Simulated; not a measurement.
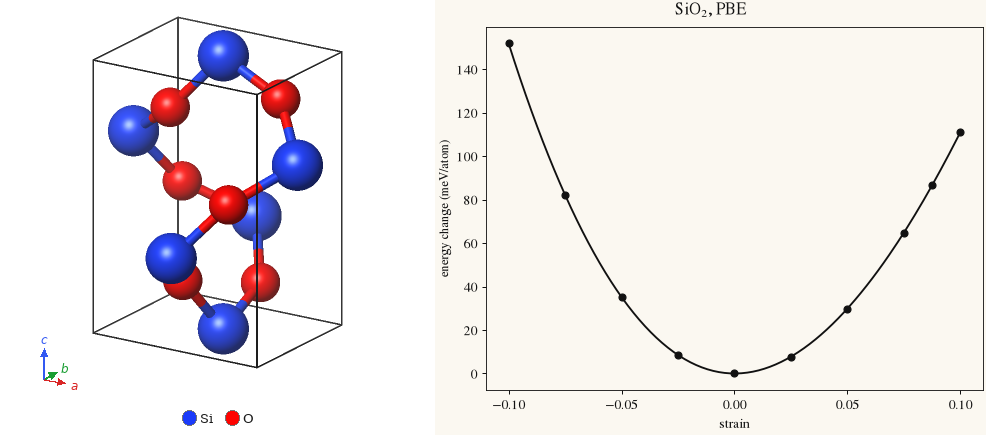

Plotted: energy change against strain for SiO₂, space group P3_121 (No. 152). The cell is drawn beside the plot.

The given structure:
```
CELL_PARAMETERS angstrom
5.02014 0.00000 0.00000
-2.51007 4.34757 0.00000
0.00000 0.00000 5.50896
ATOMIC_POSITIONS crystal
Si 0.47651 0.00000 0.33333
Si 0.00000 0.47651 0.66667
Si 0.52349 0.52349 0.00000
O 0.41446 0.25578 0.20544
O 0.74422 0.15869 0.53877
O 0.84131 0.58554 0.87211
O 0.25578 0.41446 0.79456
O 0.15869 0.74422 0.46123
O 0.58554 0.84131 0.12789
```

Calculation: homogeneous strain of a crystal along one Voigt pattern with engineering shear, fractional coordinates fixed, by plane-wave density functional theory with PAW datasets, free energies less that of the undisturbed cell; scalar-relativistic. Level: PBE, no spin polarisation.

```
       setting                                                          value
   wave cutoff                                                         420 eV
        k mesh                                                          6×6×4
   occupations                                                       Gaussian
smearing width                                                        0.05 eV
       k shift                                         (0, 0, 0) (mesh steps)
         start                                                        relaxed
strain pattern  (0, 1, 0, 0, 0, 0) (xx yy zz yz xz xy with engineering shear)
```

> Does the undistorted structure sit at the bottom of the curve?

Yes: the energy rises on both sides of the starting structure, which is therefore a minimum along this path.

> Which elastic constant follows from the slope of the stress, and how large is it?

The slope of stress against strain at the start, which at zero pressure is the clamped-ion constant C22, is 311 GPa.

> What does the calculation give for the second derivative of tensile stress?

−1460 GPa.

> What does the calculation give for the tensile stress at start?

−0.036 GPa.

Run times: 10 of the runs behind this (PBE single point; inputs of 9 atoms) needed 3.4 to 7.6 s of wall time each (median 3.8 s), on 2 threads of Intel Xeon 6975P-C (Granite Rapids) or Intel Xeon at 2.5 GHz (Skylake/Cascade Lake). Launch command: `dft run input.yaml --threads 2 --pin off --max-ram 5120MiB --backend cpu --events-out ev --progress --plain --runs-dir out`. The hosts were shared, and the program was a development build.
